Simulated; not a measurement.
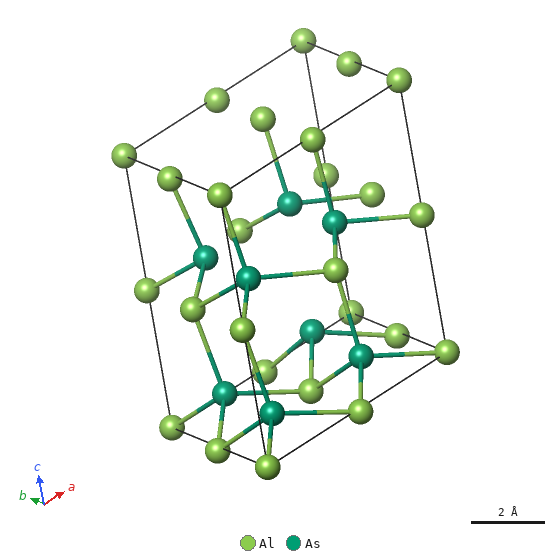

The crystal in a ball-and-stick representation, seen slightly off an axis. Thin lines show the supercell, with boundary atoms drawn in all their periodic places. The host is AlAs, in a cell of 16 sites, and the cell carries a charge of -2.

> How does this supercell depart from the perfect host?

An aluminium vacancy. Around the empty site lie four As at about 2.3 Å.

All computed values are from DFT PBE, scalar-relativistic, plane waves, PAW. Settings: a kinetic-energy cutoff of 420 eV, a 2×2×2 k-point grid, Gaussian smearing of 0.01 eV, collinear spins.

> Does a spin moment come with the defect?

Yes, a net moment of 0.3 μB per cell in this solution, though bands are partly filled on the k-mesh, so it needn't be a moment of the defect.

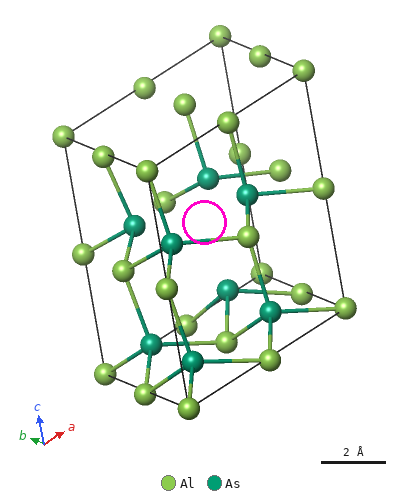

The same cell with a ring at the defect's site.

The atoms were relaxed in the host's cell with DFT PBE, scalar-relativistic, plane waves, PAW.

The PBE relaxation behind this (15 atoms in its input) took 9.6 s on 4 threads of AMD EPYC 9R14 (Zen 4), with a peak memory of 1.1 GiB. Command: `dft run input.yaml --threads 4 --pin off --max-ram 8192MiB --backend cpu --events-out ev --progress --plain --runs-dir out`. The machine was shared with other jobs. The program was a development build.
